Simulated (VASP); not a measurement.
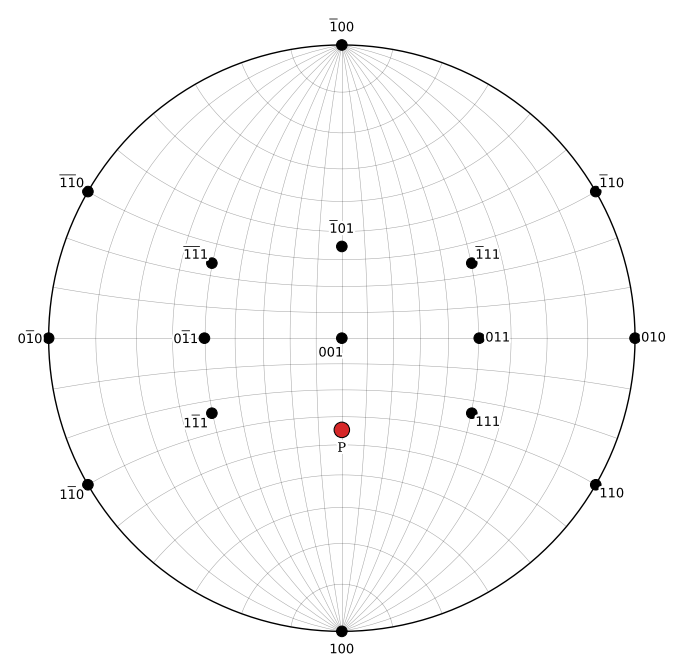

Stereographic projection of plane normals (upper hemisphere) centred on (0 0 1). Crystal: BaAlGe, a cell listed in the Materials Project, as set up for an electronic-structure calculation. All values are computed from the atomic coordinates in the standard setting (tolerance 0.002 Å).

a = 7.539 Å, b = 4.353 Å, c = 5.228 Å, α = 90.00°, β = 90.00°, γ = 90.00°.

**Index the pole marked P.**

P is (1 0 1), 34.7° from the centre.

**What is the angle between the normals of (0 0 1) and (1 −1 1), and what are their d_hkl = 1/|g|?**

54.2°; d = 5.228 Å and 3.058 Å.

The PBE single point behind this (3 atoms in its input) needed 1.8 min of wall time on one MPI rank of Intel Xeon Platinum 8375C (Ice Lake). Launch command: `mpirun -np 1 vasp_std > vasp.out`. The host was shared with other jobs.
